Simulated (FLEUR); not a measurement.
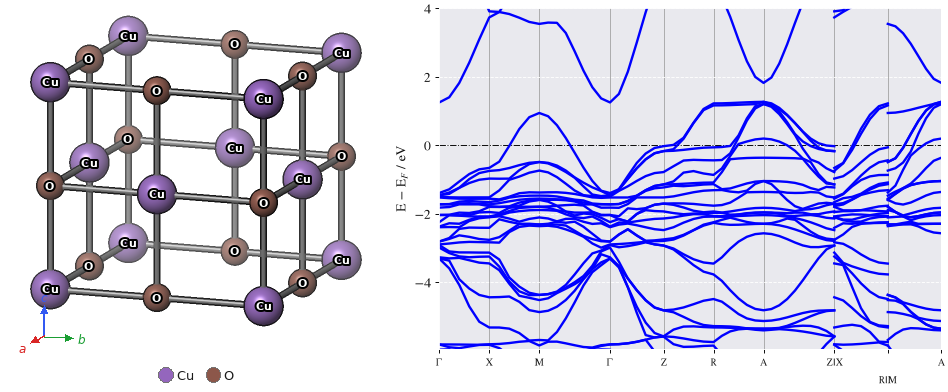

Band structure, beside the structure. Energies are counted from the Fermi level.

System: CuO, space group P4/mmm, 6 atoms in the cell; a = 4.161 Å, c = 3.888 Å (tetragonal axes).

Method: LDA, all-electron, no spin polarisation, no spin-orbit coupling, 7×7×7 k mesh, Fermi-Dirac smearing of 0.05 eV (FLEUR MaX-R8.1 (later development tree)).

### Metal, semiconductor or insulator?

A metal: 5 bands cross the Fermi level along this path.

### Which levels at A lie nearest to the Fermi level?

At A the nearest levels lie 0.37 eV below and 0.19 eV above the Fermi level.

An odd number of electrons without spin polarisation forces a metal; a magnetic or distorted state may lie lower. The run has no spin polarisation, though such a crystal can be magnetic. Semilocal functionals often make such compounds metallic where correlation or magnetic order opens a gap, which also shifts bond lengths. The usual form of CuO is monoclinic. Bands are joined in order of energy, so crossings between the computed points show as kinks or gaps.

Timing: the LDA band structure behind this (6 atoms in its input) needed 15 min of wall time on one thread of Arm Neoverse V1. Command: `inpgen -f crystal.txt -profile fastHighL; fleur_MPI; fleur_MPI (bands)`. The host was shared with other jobs.
